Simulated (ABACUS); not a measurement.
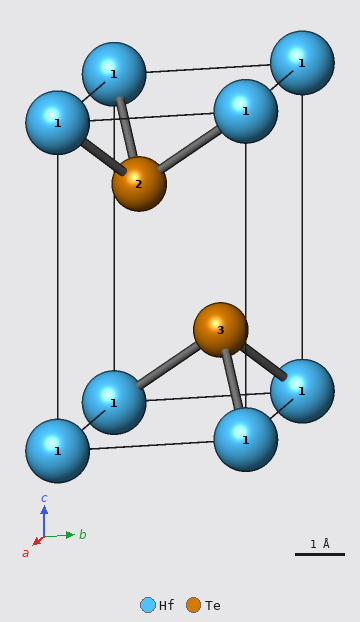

*The input geometry (ball-and-stick view of the cell of the calculation, seen slightly off an axis; atoms are numbered from 1 in the order of the input).*

## Single-point calculation at one volume of an equation of state, with input and output: HfTe$_{2}$ (part 1 of 2)

The run: single-point calculation at one volume of an equation of state of HfTe$_{2}$ (P-3m1, 3 atoms in the cell). Method and program: Kohn-Sham DFT of a periodic cell, PBE, PseudoDojo NC SR 0.4.1 PBE standard, no spin polarisation (ABACUS 3.10.1).

The structure derives from a Materials Project entry. It belongs to a series of runs on one base structure; here: volume scaled by 1.02.

**Input file**
```
INPUT_PARAMETERS
suffix              HfTe2
calculation         scf
basis_type          lcao
pseudo_dir          ./
orbital_dir         ./
symmetry            1
dft_functional      pbe
ecutwfc             100
pseudo_rcut         10
nspin               1
nbands              27
ks_solver           genelpa
smearing_method     fd
smearing_sigma      0.00367493
scf_thr             1e-07
scf_nmax            100
mixing_type         broyden
mixing_beta         0.7
cal_force           1
cal_stress          1
out_mul             1
```

**File STRU**
```
ATOMIC_SPECIES
Hf 178.4900 Hf.upf
Te 127.6000 Te.upf

NUMERICAL_ORBITAL
Hf_confined-atom_8au_2s1p1d.orb
Te_confined-atom_8au_1s1p1d.orb

LATTICE_CONSTANT
1.8897261246

LATTICE_VECTORS
4.0188406590 0.0000000000 0.0000000000
-2.0094203295 3.4804181045 0.0000000000
0.0000000000 0.0000000000 7.0789360057

ATOMIC_POSITIONS
Direct

Hf
0.0
1
0.0000000000 0.0000000000 0.0000000000 1 1 1

Te
0.0
2
0.6666666667 0.3333333333 0.7526993500 1 1 1
0.3333333333 0.6666666667 0.2473006500 1 1 1
```

**File KPT**
```
K_POINTS
0
Gamma
8 8 4 0 0 0
```

Run as:
```bash
OMP_NUM_THREADS=1 mpirun -np 4 abacus > log
```

**Output**
```
ABACUS v3.10.1

               Atomic-orbital Based Ab-initio Computation at UStc

 ------------------------------------------------------------------------------------

 READING GENERAL INFORMATION
                           global_out_dir = OUT.HfTe2/
                           global_in_card = INPUT
                               pseudo_dir = ./
                              orbital_dir = ./
                                    DSIZE = 4
                                    GSIZE = 1

 READING UNITCELL INFORMATION
                                    ntype = 2
                  lattice constant (Bohr) = 1.88973
              lattice constant (Angstrom) = 1

 READING ATOM TYPE 1
                               atom label = Hf
                      L=0, number of zeta = 2
                      L=1, number of zeta = 1
                      L=2, number of zeta = 1
             number of atom for this type = 1

 READING ATOM TYPE 2
                               atom label = Te
                      L=0, number of zeta = 1
                      L=1, number of zeta = 1
                      L=2, number of zeta = 1
             number of atom for this type = 2

                        TOTAL ATOM NUMBER = 3
DIRECT COORDINATES
    atom                   x                   y                   z     mag                  vx                  vy                  vz
taud_Hf1            0.0000000000        0.0000000000        0.0000000000  0.0000        0.0000000000        0.0000000000        0.0000000000
taud_Te1            0.6666666667        0.3333333333        0.7526993500  0.0000        0.0000000000        0.0000000000        0.0000000000
taud_Te2            0.3333333333        0.6666666667        0.2473006500  0.0000        0.0000000000        0.0000000000        0.0000000000

                          Volume (Bohr^3) = 668.185
                             Volume (A^3) = 99.0147

 Lattice vectors: (Cartesian coordinate: in unit of a_0)
             +4.01884                  +0                  +0
             -2.00942            +3.48042                  +0
                   +0                  +0            +7.07894
 Reciprocal vectors: (Cartesian coordinate: in unit of 2 pi/a_0)
            +0.248828           +0.143661                  -0
                   -0           +0.287322                  -0
                   +0                  -0           +0.141264
 The esolver type has been set to : ksdft_lcao

                PAO radial cut off (Bohr) = 10

 Read in pseudopotential file is Hf.upf
                     pseudopotential type = NC
          exchange-correlation functional = PBE
                 nonlocal core correction = 1
                        valence electrons = 12
                                     lmax = 3
                           number of zeta = 4
                     number of projectors = 8
                           L of projector = 0
                           L of projector = 0
                           L of projector = 1
                           L of projector = 1
                           L of projector = 2
                           L of projector = 2
                           L of projector = 3
                           L of projector = 3
                PAO radial cut off (Bohr) = 10

 Read in pseudopotential file is Te.upf
                     pseudopotential type = NC
          exchange-correlation functional = PBE
                 nonlocal core correction = 1
                        valence electrons = 16
                                     lmax = 2
                           number of zeta = 3
                     number of projectors = 6
                           L of projector = 0
                           L of projector = 0
                           L of projector = 1
                           L of projector = 1
                           L of projector = 2
                           L of projector = 2
     initial pseudo atomic orbital number = 28

 SETUP THE ELECTRONS NUMBER
            electron number of element Hf = 12
      total electron number of element Hf = 12
            electron number of element Te = 16
      total electron number of element Te = 32
            AUTOSET number of electrons:  = 44
                           occupied bands = 22
                                   NLOCAL = 28
                                   NBANDS = 27
                                   NBANDS = 27
                                   NLOCAL = 28

%%%%%%%%%%%%%%%%%%%%%%%%%%%%%%%%%%%%%%%%%%%%%%%%%%%%%%%%%%%%%%%%%%%%%%%%%%%%%%%%%%%%%%%%%%%%%%%%%%%%%%%%%%
 Warning: the number of valence electrons in pseudopotential > 4 for Hf: [Xe] 4f14 5d2 6s2
 Warning: the number of valence electrons in pseudopotential > 6 for Te: [Kr] 4d10 5s2 5p4
 Pseudopotentials with additional electrons can yield (more) accurate outcomes, but may be less efficient.
 If you're confident that your chosen pseudopotential is appropriate, you can safely ignore this warning.
%%%%%%%%%%%%%%%%%%%%%%%%%%%%%%%%%%%%%%%%%%%%%%%%%%%%%%%%%%%%%%%%%%%%%%%%%%%%%%%%%%%%%%%%%%%%%%%%%%%%%%%%%%

 SETUP THE PLANE WAVE BASIS
 energy cutoff for charge/potential (unit:Ry) = 400
            fft grid for charge/potential = [ 50, 50, 90 ]
                        fft grid division = [ 5, 5, 3 ]
        big fft grid for charge/potential = [ 10, 10, 30 ]
                                     nbxx = 800
                                     nrxx = 60000

 SETUP PLANE WAVES FOR CHARGE/POTENTIAL
                    number of plane waves = 90205
                         number of sticks = 1585

 PARALLEL PW FOR CHARGE/POTENTIAL
     PROC   COLUMNS(POT)             PW
        1            396          22550
        2            396          22550
        3            396          22550
        4            397          22555
 --------------- sum -------------------
        4           1585          90205
                            number of |g| = 3805
                                  max |g| = 36.1803
                                  min |g| = 0.0825538

----------- Double Check Mixing Parameters Begin ------------
mixing_type: broyden
mixing_beta: 0.7
mixing_gg0: 1
mixing_gg0_min: 0.1
mixing_ndim: 8
----------- Double Check Mixing Parameters End ------------

 LATTICE VECTORS: (CARTESIAN COORDINATE: IN UNIT OF A0)
             +4.01884                  +0                  +0
             -2.00942            +3.48042                  +0
                   +0                  +0            +7.07894
                       right hand lattice = 1
                                   NORM_A = 4.01884
                                   NORM_B = 4.01884
                                   NORM_C = 7.07894
                           ALPHA (DEGREE) = 90
                           BETA  (DEGREE) = 90
                           GAMMA (DEGREE) = 120

 The lattice vectors have been changed (STRU_SIMPLE.cif)

(for optimal symmetric configuration:)
                             BRAVAIS TYPE = 4
                     BRAVAIS LATTICE NAME = 04. Hexagonal cell
                                    ibrav = 4
                                    IBRAV = 4
                                  BRAVAIS = HEXAGONAL CELL
                       LATTICE CONSTANT A = 4.01884
                                C/A RATIO = 1.76144
Original cell was already a primitive cell.
                        ROTATION MATRICES = 24
              PURE POINT GROUP OPERATIONS = 12
                   SPACE GROUP OPERATIONS = 12
                                       C2 = 3
                                       C3 = 2
                                       C4 = 0
                                       C6 = 0
                                       S1 = 3
                                       S3 = 0
                                       S4 = 0
                                       S6 = 2
                              POINT GROUP = D_3d
                                       C2 = 3
                                       C3 = 2
                                       C4 = 0
                                       C6 = 0
                                       S1 = 3
                                       S3 = 0
                                       S4 = 0
                                       S6 = 2
               POINT GROUP IN SPACE GROUP = D_3d

 SETUP K-POINTS
                                    nspin = 1
                   Input type of k points = Monkhorst-Pack(Gamma)
                                   nkstot = 256
                       right hand lattice = 1
(for reciprocal lattice: )
                             BRAVAIS TYPE = 4
                     BRAVAIS LATTICE NAME = 04. Hexagonal cell
                                    ibrav = 4
                       right hand lattice = 1
(for k-lattice: )
                             BRAVAIS TYPE = 4
                     BRAVAIS LATTICE NAME = 04. Hexagonal cell
                                    ibrav = 4
                       right hand lattice = 1
                        ROTATION MATRICES = 24
                               nkstot_ibz = 35
K-POINTS REDUCTION ACCORDING TO SYMMETRY
     IBZ    DIRECT_X    DIRECT_Y    DIRECT_Z  WEIGHT  ibz2bz
       1  0.00000000  0.00000000  0.00000000  0.0039       0
       2 -0.12500000  0.12500000  0.00000000  0.0234       1
       3 -0.25000000  0.25000000  0.00000000  0.0234       2
       4 -0.37500000  0.37500000  0.00000000  0.0234       3
       5  0.50000000  0.50000000  0.00000000  0.0117       4
       6 -0.12500000  0.25000000  0.00000000  0.0234       9
       7 -0.25000000  0.37500000  0.00000000  0.0469      10
       8  0.50000000  0.37500000  0.00000000  0.0469      11
       9  0.50000000  0.25000000  0.00000000  0.0234      18
      10  0.37500000  0.37500000  0.00000000  0.0234      19
      11  0.00000000  0.00000000  0.25000000  0.0078      64
      12 -0.12500000  0.12500000  0.25000000  0.0234      65
      13 -0.25000000  0.25000000  0.25000000  0.0234      66
      14 -0.37500000  0.37500000  0.25000000  0.0234      67
      15  0.50000000  0.50000000  0.25000000  0.0234      68
      16  0.37500000 -0.37500000  0.25000000  0.0234      69
      17  0.25000000 -0.25000000  0.25000000  0.0234      70
      18  0.12500000 -0.12500000  0.25000000  0.0234      71
      19 -0.12500000  0.25000000  0.25000000  0.0469      73
      20 -0.25000000  0.37500000  0.25000000  0.0469      74
      21  0.50000000  0.37500000  0.25000000  0.0469      75
      22  0.37500000  0.50000000  0.25000000  0.0469      76
      23  0.37500000 -0.25000000  0.25000000  0.0469      77
      24  0.50000000  0.25000000  0.25000000  0.0469      82
      25  0.37500000  0.37500000  0.25000000  0.0469      83
      26  0.00000000  0.00000000  0.50000000  0.0039     128
      27 -0.12500000  0.12500000  0.50000000  0.0234     129
      28 -0.25000000  0.25000000  0.50000000  0.0234     130
      29 -0.37500000  0.37500000  0.50000000  0.0234     131
      30  0.50000000  0.50000000  0.50000000  0.0117     132
[... 5 further k points ...]

                               nkstot now = 35
[... K-POINTS DIRECT COORDINATES: 35 rows ...]

           k-point number in this process = 35
       minimum distributed K point number = 35
[... stars of the k points ...]

[... K-POINTS CARTESIAN COORDINATES: 35 rows ...]

[... K-POINTS DIRECT COORDINATES: 35 rows ...]

 SETUP PLANE WAVES FOR WAVE FUNCTIONS
     energy cutoff for wavefunc (unit:Ry) = 100
              fft grid for wave functions = [ 50, 50, 90 ]
                    number of plane waves = 14453
                         number of sticks = 475

 PARALLEL PW FOR WAVE FUNCTIONS
     PROC   COLUMNS(POT)             PW
        1            118           3614
        2            117           3613
        3            117           3613
        4            123           3613
 --------------- sum -------------------
        4            475          14453

 SET NONLOCAL PSEUDOPOTENTIAL PROJECTORS
 SET NONLOCAL PSEUDOPOTENTIAL PROJECTORS
 max number of nonlocal projetors among all species is 8

 -------------------------------------------
 SELF-CONSISTENT
 -------------------------------------------

 SETUP SEARCHING RADIUS FOR PROGRAM TO SEARCH ADJACENT ATOMS
                  longest orb rcut (Bohr) = 8
   longest nonlocal projector rcut (Bohr) = 2.46
                     search radius (Bohr) = 20.9
              searching radius is (Bohr)) = 20.9
         searching radius unit is (Bohr)) = 1.89
                         PeriodicBoundary = 1
                        Radius(unit:lat0) = 11.1
                                   glayer = [ 5, 5, 3 ]
                             glayer_minus = [ 4, 4, 2 ]

Find the coordinate range of the input atom(unit:lat0).
                                  min_tau = [ -24.1, -13.9, -14.2 ]
                                  max_tau = [ 26.1, 16.2, 19.5 ]
                                BoxNumber = [ 9, 9, 5 ]

 SETUP EXTENDED REAL SPACE GRID FOR GRID INTEGRATION
                          real space grid = [ 50, 50, 90 ]
                 big cell numbers in grid = [ 10, 10, 30 ]
             meshcell numbers in big cell = [ 5, 5, 3 ]
                        extended fft grid = [ 13, 13, 18 ]
                dimension of extened grid = [ 37, 37, 67 ]
                            UnitCellTotal = 75
              Atom number in sub-FFT-grid = 3
    Local orbitals number in sub-FFT-grid = 28
                                ParaV.nnr = 5958
                                 init_chg = atomic

 LCAO ALGORITHM --------------- ION=   1  ELEC=   1--------------------------------

 Density error is 0.0455449579572
----------------------------------------------------------
     Energy           Rydberg                 eV
----------------------------------------------------------
 E_KohnSham     -532.1837812424      -7240.7318080818
 E_Harris       -533.0702974776      -7252.7934802509
 E_Fermi        0.6773028687         9.2151782863
----------------------------------------------------------

 LCAO ALGORITHM --------------- ION=   1  ELEC=   2--------------------------------

 Density error is 0.0522880029018
----------------------------------------------------------
     Energy           Rydberg                 eV
----------------------------------------------------------
 E_KohnSham     -532.2024404225      -7240.9856792516
 E_Harris       -530.4942519330      -7217.7445825364
 E_Fermi        0.6288837593         8.5564025064
----------------------------------------------------------
```
